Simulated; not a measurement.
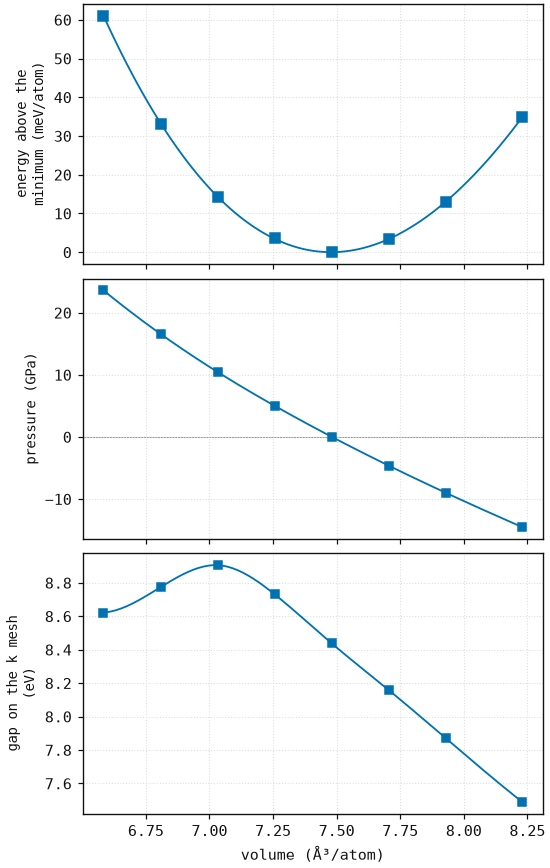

Caption: Energy above the minimum, pressure and gap on the k mesh against volume for B₂O₃, space group Cmc2_1 (No. 36).

A third-order Birch–Murnaghan fit gives V0 = 7.48 Å³/atom, B0 = 163 GPa. The energy above the minimum is 61.1 meV/atom at volume 6.583 Å³/atom and 34.9 meV/atom at 8.229 Å³/atom; the lowest computed point is at volume 7.481 Å³/atom (0.1 meV/atom). The pressure falls from 23.60 GPa at volume 6.583 Å³/atom to −14.50 GPa at 8.229 Å³/atom, and changes sign near 7.48 Å³/atom. The gap on the k mesh stays open and runs from 8.622 eV at volume 6.583 Å³/atom to 7.490 eV at 8.229 Å³/atom, with its largest value, 8.905 eV, at 7.032 Å³/atom.

How it was computed, with an electronic-structure code: third-order Birch-Murnaghan fit to density functional energies at scaled volumes of the given relaxed cell, shape and atoms relaxed at each volume (as far as symmetry leaves them free); energies count from the fitted minimum; plane waves with PAW datasets, Γ-centred k mesh. Level: PBEsol, no spin polarisation.

```tsv
setting	value
wave cutoff	420 eV
k mesh	6×6×6
occupations	Gaussian
smearing width	0.02 eV
```

The given structure:
```cif
data_structure
_symmetry_space_group_name_H-M 'P 1'
_symmetry_Int_Tables_number 1
_cell_length_a 4.5450
_cell_length_b 4.5450
_cell_length_c 4.1344
_cell_angle_alpha 90.000
_cell_angle_beta 90.000
_cell_angle_gamma 61.155
_cell_volume 74.81
loop_
_atom_site_label
_atom_site_type_symbol
_atom_site_fract_x
_atom_site_fract_y
_atom_site_fract_z
_atom_site_occupancy
B1 B 0.99368 0.67605 0.56769 1
B2 B 0.00632 0.32395 0.06769 1
B3 B 0.67605 0.99368 0.06769 1
B4 B 0.32395 0.00632 0.56769 1
O1 O 0.24484 0.75516 0.50000 1
O2 O 0.75516 0.24484 0.00000 1
O3 O 0.07910 0.33969 0.41861 1
O4 O 0.92090 0.66031 0.91861 1
O5 O 0.33969 0.07910 0.91861 1
O6 O 0.66031 0.92090 0.41861 1
```

Note: pressure derivative unusual.

Wall time of the runs with 10 atoms in the input, where recorded: PBEsol cell relaxation, 54 s; PBEsol fixed-volume relaxation (7 runs), 46 to 68 s each. They ran on 2 threads of Intel Xeon Platinum 8259CL (Skylake/Cascade Lake). Launch command: `dft run input.yaml --threads 2 --pin off --max-ram 5120MiB --backend cpu --events-out ev --progress --plain --runs-dir out`. Each time covers all that its run computed. The hosts were shared, so the times are rough. The program was a development build.
